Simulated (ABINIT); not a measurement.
System: Sb (space group Im-3m).

Computed with ABINIT 10.8.3: plane-wave DFT, no spin polarisation; energies at scaled volumes of the given cell, shape and fractions fixed, counted from the fit's minimum, third-order Birch-Murnaghan fit. All runs: no spin polarisation.

- k mesh: 10×10×10
- occupations: Fermi–Dirac
- smearing width: 0.05 eV

Settings that differ: PBEsol: wave cutoff 435 eV, potentials JTH-PAW-PBE-v2.0; LDA: wave cutoff 435 eV, potentials JTH-PAW-LDA-v2.0; r2SCAN: wave cutoff 517 eV, potentials JTH-PAW-PBE-v2.0.

Describe the result: the energy against volume, with one curve for each functional. The cases: PBEsol; LDA; r2SCAN.

The fitted equilibrium volumes, smallest first, are LDA 25.733, PBEsol 26.222, r2SCAN 27.283 Å³/atom. The fitted bulk moduli, smallest first, are r2SCAN 62.0, PBEsol 67.2, LDA 70.0 GPa.

PBEsol:
| volume (Å³/atom) | energy (meV/atom) |
| --- | --- |
| 24.64 | 22.26 |
| 25.16 | 9.61 |
| 25.69 | 2.36 |
| 26.21 | −0.01 |
| 26.74 | 2.05 |
| 27.26 | 8.10 |
| 27.79 | 17.70 |

LDA:
| volume (Å³/atom) | energy (meV/atom) |
| --- | --- |
| 24.64 | 10.93 |
| 25.16 | 2.86 |
| 25.69 | 0.02 |
| 26.21 | 1.88 |
| 26.74 | 8.00 |
| 27.26 | 17.95 |
| 27.79 | 31.26 |

r2SCAN:
| volume (Å³/atom) | energy (meV/atom) |
| --- | --- |
| 24.64 | 58.77 |
| 25.16 | 36.45 |
| 25.69 | 19.95 |
| 26.21 | 8.68 |
| 26.74 | 2.18 |
| 27.26 | 0.01 |
| 27.79 | 1.74 |

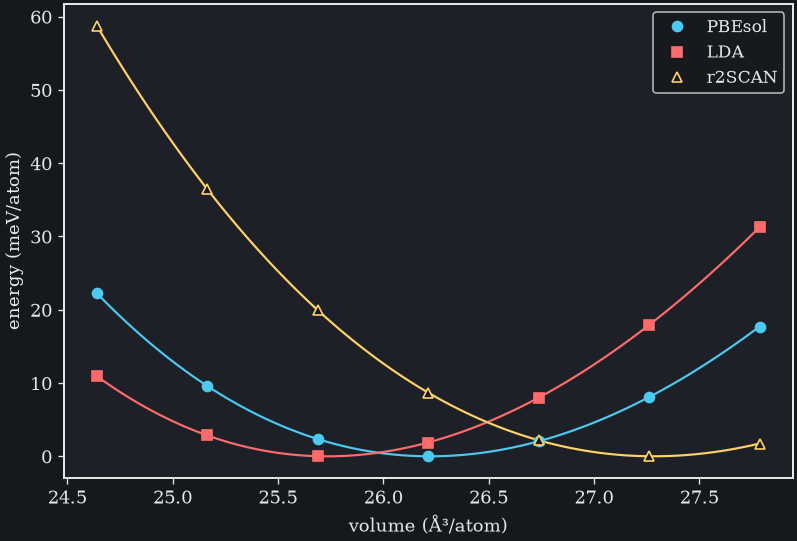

Keep in mind: pressures at fixed basis lie under the slope of the energies.

Wall times: LDA equation of state, 38 s; PBEsol equation of state, 53 s; r2SCAN equation of state, 3.1 min. They ran on one thread of Arm Neoverse V2. Launch command: `abinit run.abi > log 2>&1`. This isn't a like-for-like benchmark. The hosts were shared, so the times are rough.
